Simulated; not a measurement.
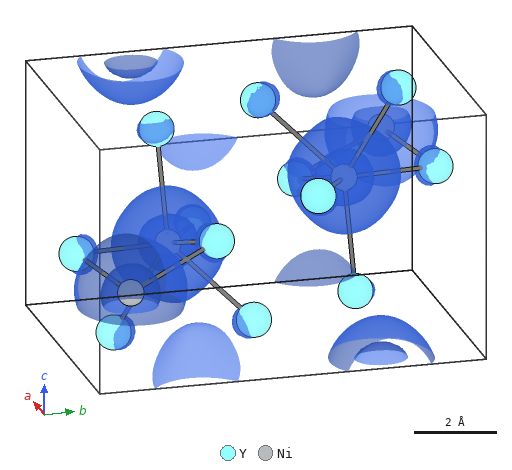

Figure 1: Y3Ni. Density of the Kohn–Sham states from −5.4 to −3.6 eV about the Fermi level (the lower third of the occupied valence band), scaled to one electron a cell: blue surface at 0.005 1/Å³, in the conventional cell seen at an oblique angle.

Space group Pnma; computed without spin polarisation. The cell comes from a database of computed structures, not from a measurement.

Level of theory: DFT PBE, scalar-relativistic, plane waves, PAW.

The plotted fields are those of the smooth pseudo-waves, so they aren't physical inside the PAW spheres.

Q: What is the character of these states?

A: Projected on a minimal set of atomic orbitals (Löwdin), they are Y 5s (60 %), Ni 4s (25 %) and Y 4d (10 %).
In space (atomic cells sized by Bader volumes) the density divides as Y about 55 % and Ni about 45 %.

The run took 2.7 min on 4 threads of Arm Neoverse N1, on a shared host, peak memory 2.7 GiB.
